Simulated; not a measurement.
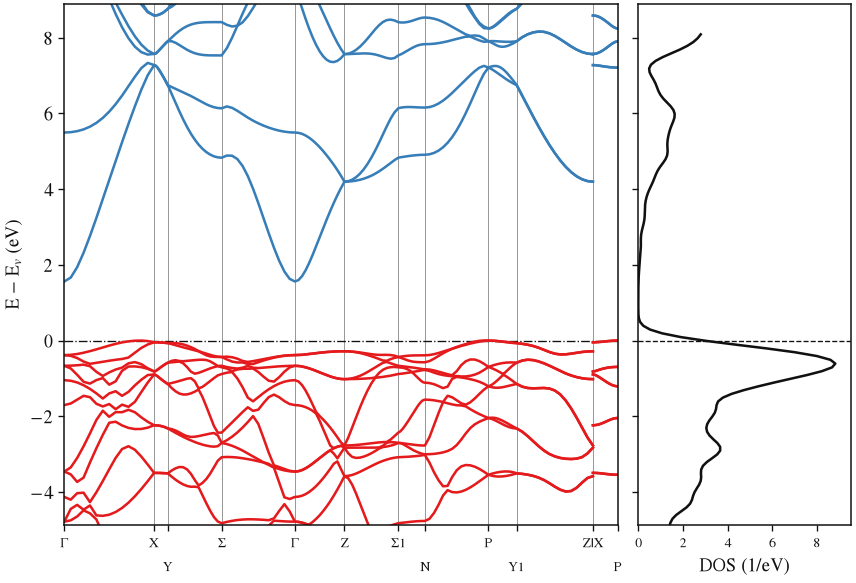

Band structure and density of states. Energies are counted from the top of the valence band. The DOS curve is built from the levels of the k mesh with Gaussians 0.55 eV wide, which also blur the band edges; ripples of that width can come from the mesh.

Q: Which of these calculations gave it?
A. SnO₂, space group I4_1/amd, 6 atoms in the primitive cell (a = 4.000 Å, c = 10.247 Å (tetragonal axes)); PBEsol
B. MgO₂, space group Pa-3, 12 atoms in the cell (cubic a = 4.829 Å); revPBE
C. Tl, space group P6_3/mmc (No. 194), 4 atoms in the cell (a = 3.509 Å, c = 11.266 Å (hexagonal axes)); r2SCAN

A: A. The material is gapped. The gap along this path is 1.56 eV and indirect, from the valence-band top at P to the conduction-band bottom at Γ; the smallest direct gap is 1.95 eV, at Γ. At X the top valence band lies only 0.05 eV lower. Two bands meet at the valence-band top at P: it is doubly degenerate (spin aside). The top valence band spans 0.6 eV and the lowest conduction band 5.7 eV. A body-centred tetragonal lattice: the path Γ–X–Y–Σ–Γ–Z–Σ1–N–P–Y1–Z|X–P runs through the special points of its Brillouin zone.

PBEsol, built-in PAW, no spin polarisation, no spin-orbit coupling, 9×9×9 k mesh, 420 eV cutoff.

The PAW data sets were made with another functional. LDA, GGA and most meta-GGA functionals understate gaps. The usual form of SnO2 is rutile. In reduced coordinates of the cell that was run, X is (−0.5, 0.5, 0), Y is (−0.5, 0.5, −0.076), Σ is (−0.288, 0.288, −0.288), Z is (0.5, 0.5, −0.5), Σ1 is (0.288, 0.712, −0.712), N is (0, 0.5, −0.5), P is (−0.25, 0.75, −0.25) and Y1 is (0.076, 0.924, −0.5).

Wall time of the runs: revPBE band structure (12 atoms), 8.4 s on 2 threads of Intel Xeon Platinum 8488C (Sapphire Rapids); PBEsol band structure (6 atoms), 20 s on one thread of Intel Xeon at 2.3 GHz; r2SCAN band structure (4 atoms), 29 s on 2 threads of AMD EPYC 7R13 (Zen 3). Launch command of the longest: `dft run input.yaml --threads 2 --pin off --max-ram 8192MiB --backend cpu --events-out ev --progress --plain --runs-dir out`. This isn't a like-for-like benchmark. The hosts were shared, and the program was a development build.
